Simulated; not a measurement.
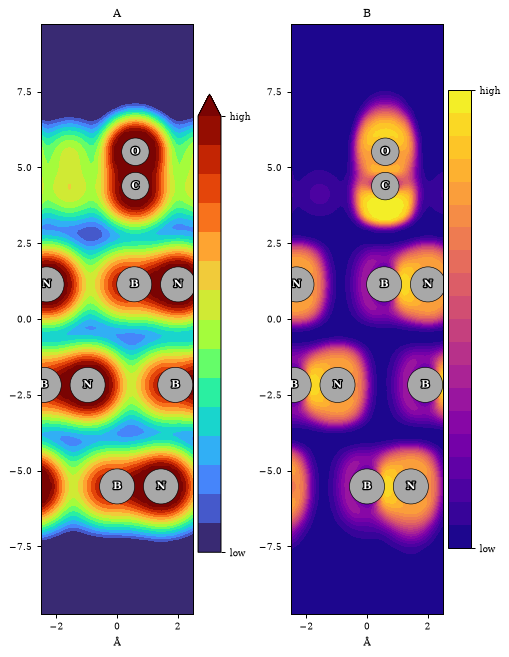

B3CN3O (slab): 2 fields on the (11̄0) plane of the calculation cell, a cut from vacuum to vacuum, with unlabelled colour scales. Grey discs cover the atomic cores.

Level of theory: DFT PBE+D3(BJ), scalar-relativistic, plane waves, PAW.

### Match the panels to the quantities (electron localisation function and valence pseudo-density).

Panel A: valence pseudo-density. Panel B: electron localisation function. From the grid: C–O (1.13 Å): ρ at the midpoint is about 4.1 e/Å³; the ELF peaks at about 0.85 between the atoms (inside overlapping PAW spheres, so only a guide); a short, multiple covalent bond. B–N (1.45 Å): ρ at the midpoint is about 1.8 e/Å³; the ELF peaks at about 0.95 between the atoms (a shared but strongly polarised pair).

Run time: the PBE+D3(BJ) relaxation behind this (8 atoms in its input) took 4.4 min of wall time on one thread of Intel Xeon 6975P-C (Granite Rapids), with a peak memory of 0.47 GiB. The host was shared with other jobs. The program was a development build.
